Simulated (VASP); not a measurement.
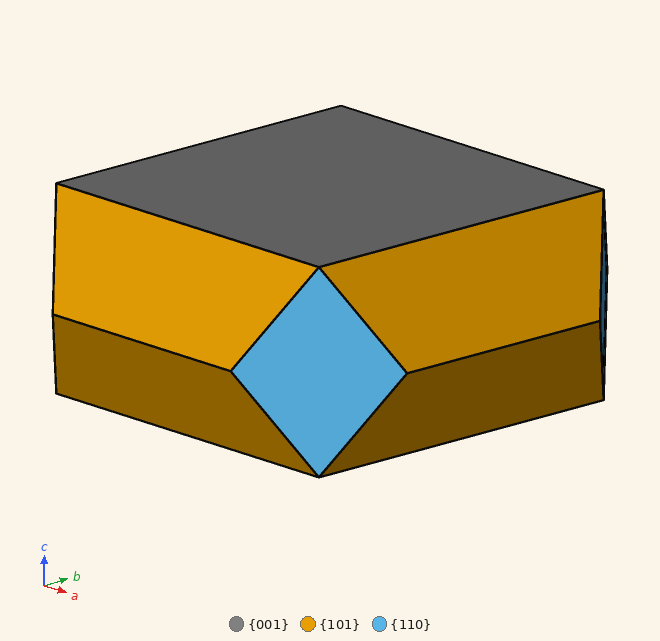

PbClF, space group P4/nmm (No. 129), a = 4.106 Å, b = 4.106 Å, c = 7.230 Å, α = 90.00°, β = 90.00°, γ = 90.00°. BFDH (Bravais–Friedel–Donnay–Harker) growth shape, computed from the cell and space group alone: each face lies at a distance from the centre proportional to 1/d(hkl), with d taken for the first order that the space group does not extinguish. It ignores bonding, solvent and kinetics. Source: an entry of the Crystallography Open Database, as set up for an electronic-structure calculation. Forms under 0.4 % of the area are left out.

Question: Which form makes up most of the surface, and how much?

Answer: {101}, with 8 faces and about 47 % of the area; its spacing is d = 3.570 Å.

Question: How many faces does the whole crystal have, by form?

Answer: 14 faces: 8 of {101}, 2 of {001} and 4 of {110}.

Run time: the PBE single point behind this (6 atoms in its input) took 2.7 min (wall time) on one MPI rank of AMD EPYC 7R13 (Zen 3). Launch command: `mpirun -np 1 vasp_std > vasp.out`. The host was shared, so the time is rough.
